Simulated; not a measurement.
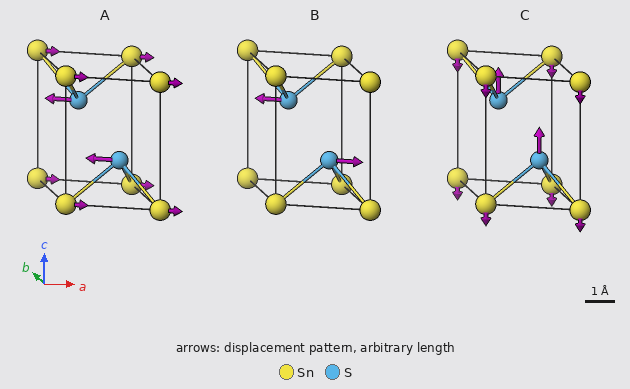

Three optical modes of crystalline SnS2 relaxed at 30 GPa at the zone centre, in no order (one member of each degenerate set). The purple arrows give the relative displacements of the atoms. Style: ball-and-stick. Shown: the cell of the calculation, slightly off an axis.

Theory: DFT PBEsol, scalar-relativistic, plane waves, PAW. (plane-wave cutoff 420 eV; k-point mesh 12 × 12 × 10; occupations fermi dirac; smearing width 0.15 eV; target pressure 30 GPa; no spin polarisation)

The frequencies depend somewhat on the k-mesh and the smearing.

Order them from the lowest to the highest frequency (imaginary ones first).

Answer. A (264 cm⁻¹), B (324 cm⁻¹), C (368 cm⁻¹). A, E_u: The S sublattice moves against the Sn sublattice, along a; the kinetic energy is shared as S 65 %, Sn 35 %. B, E_g: The Sn atoms stay at rest; all motion is along a; atoms of one kind move against one another, with no net shift of their sublattice. C, A₂u: The S sublattice moves against the Sn sublattice, along c; the kinetic energy is shared as S 65 %, Sn 35 %. The crystal is metallic in this run.

Cost: the PBEsol phonon run behind this took 2.1 min of wall time on one thread of Intel Xeon Platinum 8259CL (Skylake/Cascade Lake), with a peak memory of 1.3 GiB. Command: `dft run input.yaml --threads 1 --pin off --max-ram 3072MiB --backend cpu --events-out ev --progress --plain --runs-dir out`. The host was shared with other jobs. The program was a development build.
